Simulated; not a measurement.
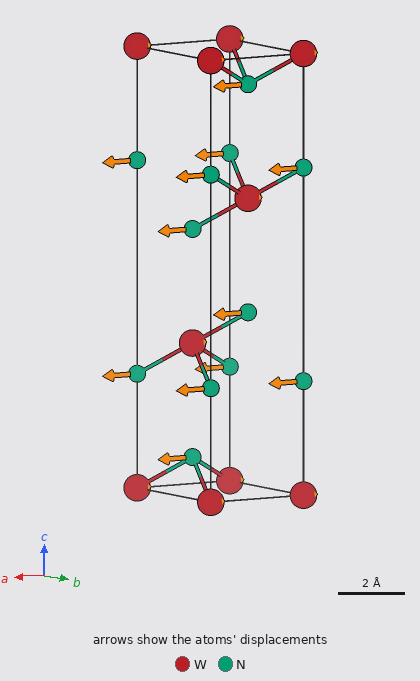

The lowest optical mode of crystalline WN2, space group R-3m (No. 166), at the zone centre. The orange arrows are the displacements of the atoms (eigenvector over the root of the mass), of arbitrary overall length and sign. Style: ball-and-stick. Shown: the conventional cell (3 times the calculation's cell), from a free direction. Lengths and directions refer to the drawn axes.

Method: DFT PBEsol+D3(BJ), scalar-relativistic, plane waves, PAW. (plane-wave cutoff 420 eV; k-point mesh 12 × 12 × 12; occupations gaussian; smearing width 0.01 eV; no spin polarisation)

Frequencies are those without the non-analytic (LO–TO) term.

> Is this crystal at a minimum with respect to the drawn distortion?

No. This is the E_u mode (doubly degenerate; one member of the set is drawn) at 327i cm⁻¹, the lowest optical level, infrared-active by symmetry. The N sublattice moves against the W sublattice, along a; the kinetic energy is shared as N 87 %, W 13 %. The frequency is imaginary, so the structure is unstable against this distortion. Freezing in the drawn pattern lowers the space group from R-3m to C2 (No. 5).

Cost: the PBEsol+D3(BJ) phonon run behind this took 1.8 min (wall time) on one thread of Intel Xeon Platinum 8488C (Sapphire Rapids), with a peak memory of 1.1 GiB. Command: `dft run input.yaml --threads 1 --pin off --max-ram 3072MiB --backend cpu --events-out ev --progress --plain --runs-dir out`. The host was shared, and the program was a development build.
